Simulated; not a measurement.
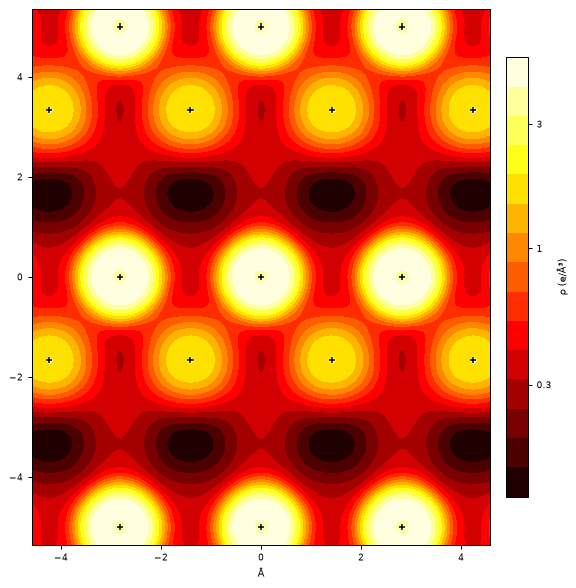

The valence electron density on a plane through atoms (crosses mark nuclei in the plane).

All numbers below come from DFT PBE, scalar-relativistic, plane waves, PAW.

Candidates:
A. InP (interface cell), a = 3.92 Å, b = 3.92 Å, c = 38.72 Å, α = 90.00°, β = 90.00°, γ = 120.00°. 
B. WC, a = 2.89 Å, b = 2.89 Å, c = 2.82 Å, α = 90.00°, β = 90.00°, γ = 120.00°. Space group P-6m2; changed on purpose from its base cell (volume × 0.97, shape and atoms relaxed); computed pressure about 12 GPa in this cell.

Which system is this?

Answer. Candidate B: WC on the (110) plane of the conventional cell, which holds W and C. W–C (2.19 Å): ρ is about 0.68 e/Å³ halfway. W–W (2.82 Å): the density is about 0.38 e/Å³ at the midpoint.

Of two timed runs behind this, the shorter needed 41 s of wall time and the longer 7.1 min, on 1 to 2 threads of Arm Neoverse V1 or Intel Xeon Platinum 8259CL (Skylake/Cascade Lake). Shared hosts; development build.
